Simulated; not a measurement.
**A point defect in CdTe: densities and their changes**

Supercell: a = 11.05 Å, b = 11.05 Å, c = 15.84 Å, α = 109.27°, β = 109.27°, γ = 93.10°.

Method: DFT PBE, scalar-relativistic, plane waves, PAW.

Core electrons are frozen (PAW), so the maps are meaningful between the atoms, not at the nuclei.

## 1. The defect

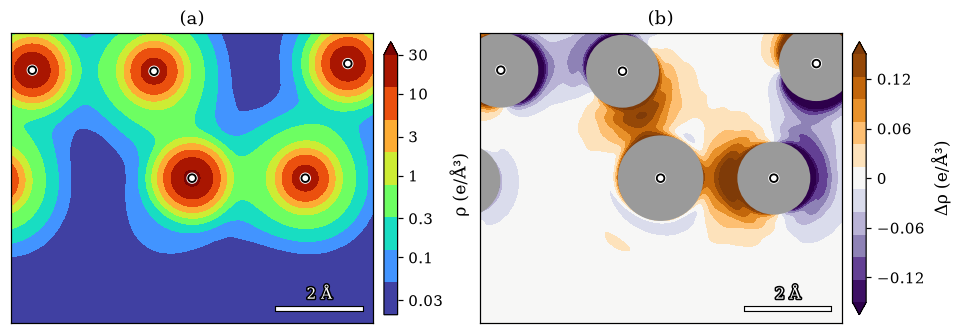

A point defect in CdTe, in a 48-site supercell (relaxed): (a) valence pseudo-density and (b) its difference from the perfect crystal, on a plane through the defect site (centre) and two of its neighbours; periodic copies of the defect may show near the edges. Circles mark nuclei; grey discs cover the cores in (b).

Host space group P6_3mc; k mesh 1×1×1 (Γ alone, too coarse to place levels well against the band edges), Gaussian smearing of 0.05 eV; spin-polarised. The host cell comes from a database of computed structures, not from a measurement. The defect started at one place with small seeded moments; other sites and spin states weren't tried.

**Which defect is it: Hf on a cadmium site, a cadmium vacancy or a tellurium vacancy?**

Hf on a cadmium site: the site holds an atom whose density differs from that of its host twins. Counted by group (filled d shells left out), the cell holds 2 valence electrons more than the perfect one, and no moment.

## 2. States near the Fermi level

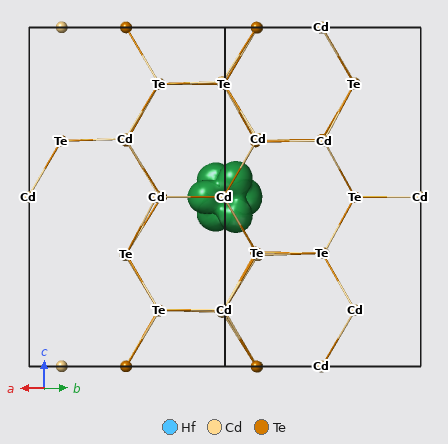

Hf on a cadmium site in CdTe (48-site supercell, relaxed). Density of the Kohn–Sham states between +0.25 and +0.33 eV from the Fermi level (set midway between the highest filled and lowest empty level), scaled to one electron: green surface at 0.015 1/Å³, in the supercell (defect at the centre) seen along [110].

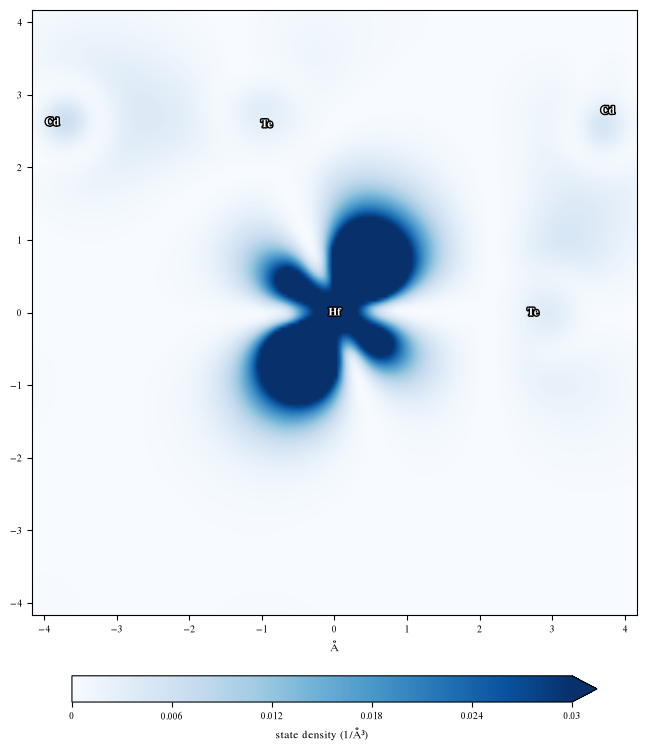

Also shown: a map on a plane through the defect site (centre) and two of its neighbours; periodic copies of the defect may show near the edges.

**Is this a localised defect state, and where does it sit?**

The summed density of these states is localised: about 80 % of it stands above the even share that like atoms far from the site hold, and about 70 % lies on the five atoms within 2.8 Å of the site, out of 48. The largest shares are on the Hf atom at the site (40 %) and four Te atoms 2.7 Å from the site (30 % together).
- Shares are sums over atomic cells sized by the Bader volumes.
- Projected on a minimal set of atomic orbitals, a measure other than the cells, its character is Hf 5d (65 %), Te 5p (20 %) and Cd 5s (15 %).
- The window holds 4 spin-orbitals, empty.
- The perfect supercell's gap on this k mesh is 0.7 eV (semilocal functionals narrow gaps, and a coarse mesh can miss the band edges).

## 3. Another window

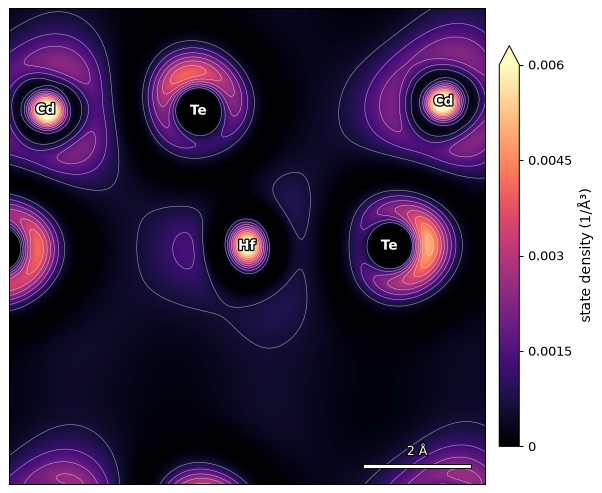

Hf on a cadmium site in CdTe (48-site supercell, relaxed). Density of the Kohn–Sham states between −0.31 and −0.25 eV from the Fermi level (set midway between the highest filled and lowest empty level), scaled to one electron: a map on a plane through the defect site (centre) and two of its neighbours; periodic copies of the defect may show near the edges.

**Is this a localised defect state, and where does it sit?**

The summed density of these states is spread over much of the cell: about 10 % lies on the five atoms within 2.8 Å of the site, out of 48.
Shares are sums over atomic cells sized by the Bader volumes.
Projected on a minimal set of atomic orbitals, a measure other than the cells, its character is Cd 5s (70 %) and Te 5s (30 %).
The window holds 2 spin-orbitals, filled.
The perfect supercell's gap on this k mesh is 0.7 eV (semilocal functionals narrow gaps, and a coarse mesh can miss the band edges).

## 4. Changing the charge

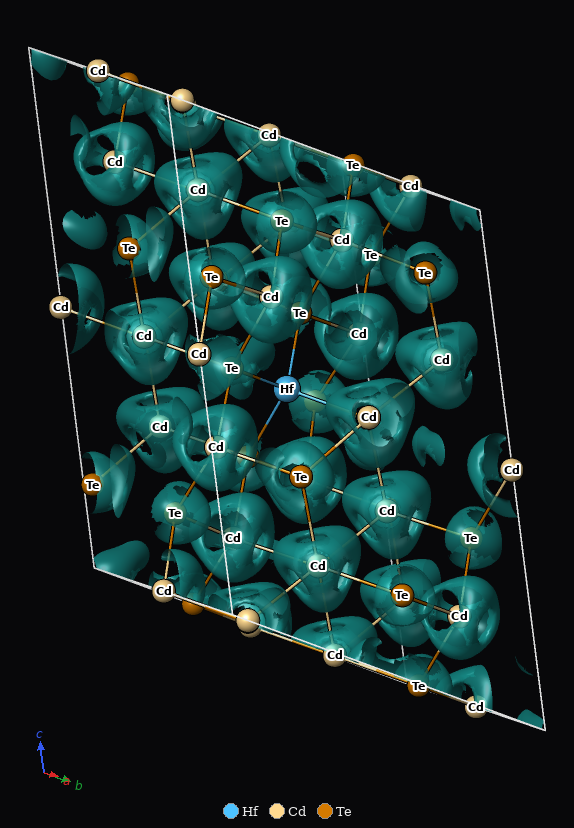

*Hf on a cadmium site in CdTe (48-site supercell, charge +1 at the neutral defect's positions). Change of density from the neutral defect, for each electron removed, positive where density is lost: teal surfaces at +0.0015, none at −0.0015 1/Å³, in the supercell (defect at the centre) seen slightly off an axis (the regions close to the nuclei are left out). Cores are masked to 1.0 Å (Hf), 0.9 Å (Cd) and 0.9 Å (Te).*

Host space group P6_3mc; k mesh 1×1×1 (Γ alone, too coarse to place levels well against the band edges), Gaussian smearing of 0.05 eV; spin-polarised; the charge is compensated by a uniform background, with no correction for the cell's size. The host cell comes from a database of computed structures, not from a measurement. The defect started at one place with small seeded moments; other sites and spin states weren't tried.

**Where does the charge come from or go?**

The map is the change of the whole density, so it holds the host's screening as well as the carrier: under 10 % of it stands above the even share that like atoms far from the site hold, and about 10 % lies on the five atoms within 2.8 Å of the site, out of 48. Shares are sums over atomic cells sized by the Bader volumes. Neither charge state keeps a moment in this calculation; in the one with an odd electron count both spins share partly filled bands, which isn't shown to be the ground state. The charged cell has no gap at its Fermi level and the moment changes by less than the charge: the charge is exchanged largely with partly filled bands or levels, so in this small cell it isn't a clean charge state of the defect, whatever the isolated defect does.

Run times: 5 timed runs behind this (inputs of 48 atoms) took 23 s to 4.9 min of wall time each (median 3.4 min), on 8 threads of Arm Neoverse N1. Launch command: `dft run input.yaml --threads 8 --pin off --max-ram 16384MiB --backend cpu --events-out ev --progress --plain --runs-dir out`. The machines were shared, and the program was a development build.
